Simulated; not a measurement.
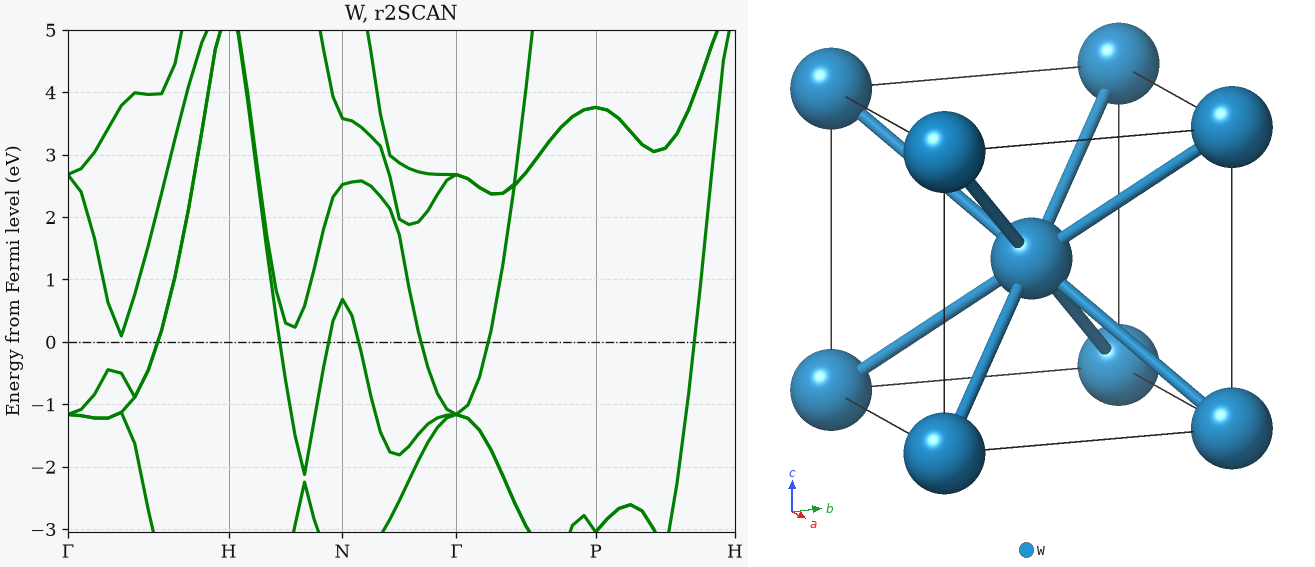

Band structure, beside the structure. Energies are counted from the Fermi level.

System: bcc W, space group Im-3m, 1 atom in the primitive cell.

```cif
data_structure
_symmetry_space_group_name_H-M 'P 1'
_symmetry_Int_Tables_number 1
_cell_length_a 2.7407
_cell_length_b 2.7407
_cell_length_c 2.7407
_cell_angle_alpha 109.471
_cell_angle_beta 109.471
_cell_angle_gamma 109.471
_cell_volume 15.85
loop_
_atom_site_label
_atom_site_type_symbol
_atom_site_fract_x
_atom_site_fract_y
_atom_site_fract_z
_atom_site_occupancy
W1 W 0.00000 0.00000 0.00000 1
```

Level of theory: r2SCAN, all-electron LAPW, no spin polarisation, no spin-orbit coupling, 12×12×12 k mesh, Fermi-Dirac smearing of 0.05 eV.

Q: Metal, semiconductor or insulator?

A: A metal: bands cross the Fermi level along this path.

Spin-orbit coupling is left out, which matters for W. Bands are joined in order of energy, so crossings between the computed points show as kinks or gaps.

The r2SCAN band structure behind this took 15 s of wall time on one thread of Arm Neoverse V1, with a peak memory of 0.31 GiB. Command: `dft run input.yaml --threads 1 --pin off --max-ram 3072MiB --backend cpu --events-out ev --progress --plain --runs-dir out`. The host was shared, so the time is rough. The program was a development build.
